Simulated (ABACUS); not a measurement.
## Band-structure run of GaAs (part 1 of 2)

- system: GaAs (F-43m, 2 atoms in the cell)
- method: Kohn-Sham DFT of a periodic cell, PW91, GBRV ultrasoft 1.5 PBE, no spin polarisation (ABACUS 3.10.1)

The structure derives from an entry of the Crystallography Open Database.

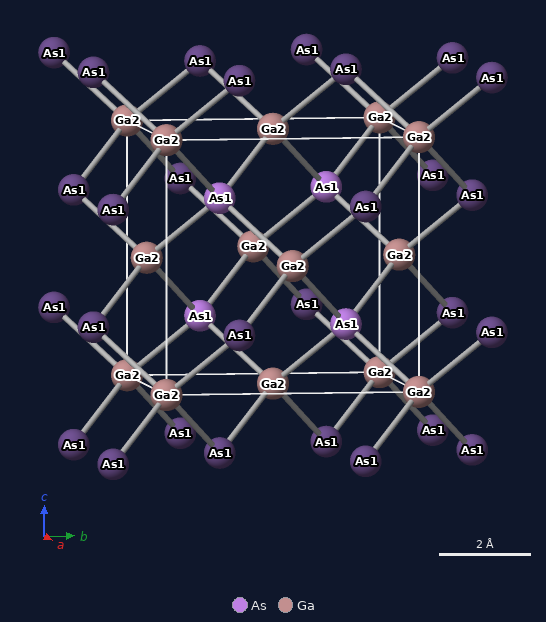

Figure 1. The input geometry (ball-and-stick view of the cell 4 times as large as that of the calculation, set on its symmetry axes, seen at an oblique angle; neighbours outside the cell are drawn fainter; atoms are numbered from 1 in the order of the input). Near neighbours in the crystal (not all of them lie inside the picture): As has 4 Ga at 2.45 Å; Ga has 4 As at 2.45 Å.

**Results in brief**

```tsv
quantity	value
outcome	converged
space group (tolerance 0.01 Å)	F-43m (216)
electrons treated	24
free energy	−6204.4002 eV
Fermi energy of the self-consistent step	7.492 eV
gap on the k-point mesh	0.46 eV
pressure	2.99 GPa
largest force (length of the vector)	under 0.001 eV/Å
hardware	4 threads of Intel Xeon (Sapphire Rapids), 16 GiB of memory available, shared host
```

**The input**
```
INPUT_PARAMETERS
suffix              GaAs
calculation         scf
basis_type          pw
pseudo_dir          ./
symmetry            1
dft_functional      GGA_X_PW91+GGA_C_PW91
ecutwfc             40
pseudo_rcut         10
nspin               1
nbands              22
ks_solver           dav
smearing_method     fd
smearing_sigma      0.00367493
scf_thr             1e-08
scf_nmax            100
mixing_type         broyden
mixing_beta         0.7
cal_force           1
cal_stress          1
ecutrho             320
out_chg             1
out_pot             2
out_elf             0
kpar                4
```

**File STRU**
```
ATOMIC_SPECIES
As 74.9216 as_pbe_v1.uspp.F.UPF
Ga 69.7230 ga_pbe_v1.4.uspp.F.UPF

LATTICE_CONSTANT
1.8897261246

LATTICE_VECTORS
0.0000000000 2.8268500000 2.8268500000
2.8268500000 0.0000000000 2.8268500000
2.8268500000 2.8268500000 0.0000000000

ATOMIC_POSITIONS
Cartesian

As
0.0
1
4.2402750000 4.2402750000 4.2402750000 1 1 1

Ga
0.0
1
0.0000000000 0.0000000000 0.0000000000 1 1 1
```

**File KPT**
```
K_POINTS
0
Gamma
6 6 6 0 0 0
```

Command:
```bash
OMP_NUM_THREADS=1 mpirun -np 4 abacus > log
```

**What the program printed**
```
ABACUS v3.10.1

               Atomic-orbital Based Ab-initio Computation at UStc

 ------------------------------------------------------------------------------------

 READING GENERAL INFORMATION
                           global_out_dir = OUT.GaAs/
                           global_in_card = INPUT
                               pseudo_dir = ./
                              orbital_dir =
                                    DSIZE = 4
                                    GSIZE = 1

 READING UNITCELL INFORMATION
                                    ntype = 2
                  lattice constant (Bohr) = 1.88973
              lattice constant (Angstrom) = 1

 READING ATOM TYPE 1
                               atom label = As
                      L=0, number of zeta = 1
                      L=1, number of zeta = 1
                      L=2, number of zeta = 1
             number of atom for this type = 1

 READING ATOM TYPE 2
                               atom label = Ga
                      L=0, number of zeta = 1
                      L=1, number of zeta = 1
                      L=2, number of zeta = 1
             number of atom for this type = 1

                        TOTAL ATOM NUMBER = 2
CARTESIAN COORDINATES ( UNIT =       1.889726124600 Bohr ).
    atom                   x                   y                   z     mag                  vx                  vy                  vz
tauc_As1            4.2402750000        4.2402750000        4.2402750000  0.0000        0.0000000000        0.0000000000        0.0000000000
tauc_Ga1            0.0000000000        0.0000000000        0.0000000000  0.0000        0.0000000000        0.0000000000        0.0000000000

                          Volume (Bohr^3) = 304.884
                             Volume (A^3) = 45.1791

 Lattice vectors: (Cartesian coordinate: in unit of a_0)
                   +0            +2.82685            +2.82685
             +2.82685                  +0            +2.82685
             +2.82685            +2.82685                  +0
 Reciprocal vectors: (Cartesian coordinate: in unit of 2 pi/a_0)
            -0.176875           +0.176875           +0.176875
            +0.176875           -0.176875           +0.176875
            +0.176875           +0.176875           -0.176875
 The esolver type has been set to : ksdft_pw

                PAO radial cut off (Bohr) = 10

 Read in pseudopotential file is as_pbe_v1.uspp.F.UPF
                     pseudopotential type = US
          exchange-correlation functional = PBE
                 nonlocal core correction = 1
                        valence electrons = 5
                                     lmax = 2
                           number of zeta = 2
                     number of projectors = 6
                           L of projector = 0
                           L of projector = 0
                           L of projector = 1
                           L of projector = 1
                           L of projector = 2
                           L of projector = 2
 XC functional updated to : GGA_X_PW91+GGA_C_PW91
          exchange-correlation functional = GGA_X_PW91+GGA_C_PW91
                PAO radial cut off (Bohr) = 10

 Read in pseudopotential file is ga_pbe_v1.4.uspp.F.UPF
                     pseudopotential type = US
          exchange-correlation functional = PBE
                 nonlocal core correction = 1
                        valence electrons = 19
                                     lmax = 2
                           number of zeta = 4
                     number of projectors = 6
                           L of projector = 0
                           L of projector = 0
                           L of projector = 1
                           L of projector = 1
                           L of projector = 2
                           L of projector = 2
 XC functional updated to : GGA_X_PW91+GGA_C_PW91
          exchange-correlation functional = GGA_X_PW91+GGA_C_PW91
     initial pseudo atomic orbital number = 16

 SETUP THE ELECTRONS NUMBER
            electron number of element As = 5
      total electron number of element As = 5
            electron number of element Ga = 19
      total electron number of element Ga = 19
            AUTOSET number of electrons:  = 24
                           occupied bands = 12
                                   NBANDS = 22
                                   NLOCAL = 18

%%%%%%%%%%%%%%%%%%%%%%%%%%%%%%%%%%%%%%%%%%%%%%%%%%%%%%%%%%%%%%%%%%%%%%%%%%%%%%%%%%%%%%%%%%%%%%%%%%%%%%%%%%
 Warning: the number of valence electrons in pseudopotential > 3 for Ga: [Ar] 3d10 4s2 4p1
 Pseudopotentials with additional electrons can yield (more) accurate outcomes, but may be less efficient.
 If you're confident that your chosen pseudopotential is appropriate, you can safely ignore this warning.
%%%%%%%%%%%%%%%%%%%%%%%%%%%%%%%%%%%%%%%%%%%%%%%%%%%%%%%%%%%%%%%%%%%%%%%%%%%%%%%%%%%%%%%%%%%%%%%%%%%%%%%%%%

 SETUP THE PLANE WAVE BASIS
 energy cutoff for charge/potential (unit:Ry) = 160
            fft grid for charge/potential = [ 32, 32, 32 ]
                        fft grid division = [ 1, 1, 1 ]
        big fft grid for charge/potential = [ 45, 45, 45 ]
                                     nbxx = 91125
                                     nrxx = 32768

 SETUP PLANE WAVES FOR CHARGE/POTENTIAL
                    number of plane waves = 10417
                         number of sticks = 637

 PARALLEL PW FOR CHARGE/POTENTIAL
     PROC   COLUMNS(POT)             PW
        1            637          10417
 --------------- sum -------------------
        1            637          10417
                            number of |g| = 156
                                  max |g| = 14.391
                                  min |g| = 0

 energy cutoff for dense charge/potential (unit:Ry) = 320
      fft grid for dense charge/potential = [ 45, 45, 45 ]
                                     nrxx = 91125

 SETUP PLANE WAVES FOR dense CHARGE/POTENTIAL
                    number of plane waves = 29603
                         number of sticks = 1261

 PARALLEL PW FOR dense CHARGE/POTENTIAL
     PROC   COLUMNS(POT)             PW
        1           1261          29603
 --------------- sum -------------------
        1           1261          29603
                            number of |g| = 311
                                  max |g| = 28.8759
                                  min |g| = 0

----------- Double Check Mixing Parameters Begin ------------
mixing_type: broyden
mixing_beta: 0.7
mixing_gg0: 1
mixing_gg0_min: 0.1
mixing_ndim: 8
----------- Double Check Mixing Parameters End ------------

 LATTICE VECTORS: (CARTESIAN COORDINATE: IN UNIT OF A0)
                   +0            +2.82685            +2.82685
             +2.82685                  +0            +2.82685
             +2.82685            +2.82685                  +0
                       right hand lattice = 1
                                   NORM_A = 3.99777
                                   NORM_B = 3.99777
                                   NORM_C = 3.99777
                           ALPHA (DEGREE) = 60
                           BETA  (DEGREE) = 60
                           GAMMA (DEGREE) = 60

 The lattice vectors have been changed (STRU_SIMPLE.cif)

(for optimal symmetric configuration:)
                             BRAVAIS TYPE = 3
                     BRAVAIS LATTICE NAME = 03. Cubic F (face-centered)
                                    ibrav = 3
                                    IBRAV = 3
                                  BRAVAIS = FACE CENTERED CUBIC
                       LATTICE CONSTANT A = 5.6537
Original cell was already a primitive cell.
                        ROTATION MATRICES = 48
              PURE POINT GROUP OPERATIONS = 24
                   SPACE GROUP OPERATIONS = 24
                                       C2 = 3
                                       C3 = 8
                                       C4 = 0
                                       C6 = 0
                                       S1 = 6
                                       S3 = 0
                                       S4 = 6
                                       S6 = 0
                              POINT GROUP = T_d
                                       C2 = 3
                                       C3 = 8
                                       C4 = 0
                                       C6 = 0
                                       S1 = 6
                                       S3 = 0
                                       S4 = 6
                                       S6 = 0
               POINT GROUP IN SPACE GROUP = T_d

 SETUP K-POINTS
                                    nspin = 1
                   Input type of k points = Monkhorst-Pack(Gamma)
                                   nkstot = 216
                       right hand lattice = 1
(for reciprocal lattice: )
                             BRAVAIS TYPE = 2
                     BRAVAIS LATTICE NAME = 02. Cubic I (body-centered)
                                    ibrav = 2
                       right hand lattice = 1
(for k-lattice: )
                             BRAVAIS TYPE = 2
                     BRAVAIS LATTICE NAME = 02. Cubic I (body-centered)
                                    ibrav = 2
                       right hand lattice = 1
                        ROTATION MATRICES = 48
                               nkstot_ibz = 16
K-POINTS REDUCTION ACCORDING TO SYMMETRY
     IBZ    DIRECT_X    DIRECT_Y    DIRECT_Z  WEIGHT  ibz2bz
       1  0.00000000  0.00000000  0.00000000  0.0046       0
       2  0.16666667  0.16666667  0.16666667  0.0370       1
       3  0.33333333  0.33333333  0.33333333  0.0370       2
       4  0.50000000  0.50000000  0.50000000  0.0185       3
       5  0.16666667  0.16666667  0.00000000  0.0278       7
       6  0.33333333  0.33333333  0.16666667  0.1111       8
       7  0.50000000  0.50000000  0.33333333  0.1111       9
       8  0.50000000  0.33333333  0.33333333  0.1111      10
       9  0.33333333  0.16666667  0.16666667  0.0556      11
      10  0.33333333  0.33333333  0.00000000  0.0278      14
      11  0.50000000  0.50000000  0.16666667  0.1111      15
      12 -0.33333333  0.33333333  0.33333333  0.0556      16
      13  0.50000000  0.50000000  0.00000000  0.0139      21
      14  0.50000000  0.33333333  0.16666667  0.1111      51
      15  0.50000000  0.33333333 -0.33333333  0.1111      52
      16  0.50000000  0.33333333 -0.16666667  0.0556      58

                               nkstot now = 16
[... K-POINTS DIRECT COORDINATES: 16 rows ...]

           k-point number in this process = 4
       minimum distributed K point number = 4
[... stars of the k points ...]

[... K-POINTS CARTESIAN COORDINATES: 4 rows ...]

[... K-POINTS DIRECT COORDINATES: 4 rows ...]

 SETUP PLANE WAVES FOR WAVE FUNCTIONS
     energy cutoff for wavefunc (unit:Ry) = 40
              fft grid for wave functions = [ 32, 32, 32 ]
                    number of plane waves = 1639
                         number of sticks = 187

 PARALLEL PW FOR WAVE FUNCTIONS
     PROC   COLUMNS(POT)             PW
        1            187           1639
 --------------- sum -------------------
        1            187           1639

 SETUP NONLOCAL PSEUDOPOTENTIALS IN PLANE WAVE BASIS
 As non-local projectors:
 projector 1 L=0
 projector 2 L=0
 projector 3 L=1
 projector 4 L=1
 projector 5 L=2
 projector 6 L=2
 Ga non-local projectors:
 projector 1 L=0
 projector 2 L=0
 projector 3 L=1
 projector 4 L=1
 projector 5 L=2
 projector 6 L=2
      TOTAL NUMBER OF NONLOCAL PROJECTORS = 36

 Init Non-Local PseudoPotential table :
 Init Non-Local-Pseudopotential done.

                                     npwx = 1315

 Make real space PAO into reciprocal space.
       max mesh points in Pseudopotential = 697
     dq(describe PAO in reciprocal space) = 0.01
                                    max q = 763

 number of pseudo atomic orbitals for As is 2
WARNING: norm of atomic wavefunction # 2 of atomic type As is 0.999959, renormalized

 number of pseudo atomic orbitals for Ga is 4
WARNING: norm of atomic wavefunction # 4 of atomic type Ga is 0.999965, renormalized

 -------------------------------------------
 SELF-CONSISTENT
 -------------------------------------------
                                 init_chg = atomic

 PW ALGORITHM --------------- ION=   1  ELEC=   1--------------------------------

 Density error is 7.04091831287
                          Error Threshold = 0.01
```
